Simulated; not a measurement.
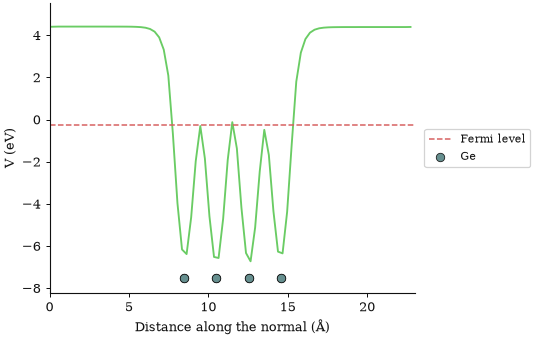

Plane-averaged electrostatic potential energy of an electron across the slab; circles at the bottom mark the heights of the atoms (positions after relaxation).

System: a (110) slab cut from Ge (Fd-3m), 8 atoms in the cell. Starting structure of the relaxation:

```
Ge
1.0
     4.01337    0.00000    0.00000
     0.00000    5.67576    0.00000
     0.00000    0.00000   23.02005
Ge
8
Direct
  0.50000 0.00000 0.36924
  0.00000 0.25000 0.36924
  0.00000 0.50000 0.45641
  0.50000 0.75000 0.45641
  0.50000 0.00000 0.54359
  0.00000 0.25000 0.54359
  0.00000 0.50000 0.63076
  0.50000 0.75000 0.63076
```

Method: DFT PBEsol, scalar-relativistic, plane waves, PAW, no spin polarisation, 7×5×1 k mesh, 420 eV cutoff, Gaussian smearing of 0.1 eV.

What is the work function?

Answer. The work function is 4.66 eV on the top face and 4.69 eV on the bottom face. The two vacuum levels nearly agree, so the slab has next to no dipole along its normal.

How thick are slab and vacuum?

Answer. The outermost atoms are 6.1 Å apart, which leaves 17.0 Å of vacuum in a cell 23.0 Å high.

A run of the PBEsol relaxation behind this (8 atoms in its input) took 93 s of wall time on 2 threads of Intel Xeon Platinum 8259CL (Skylake/Cascade Lake), with a peak memory of 0.98 GiB. The host was shared with other jobs. The program was a development build.
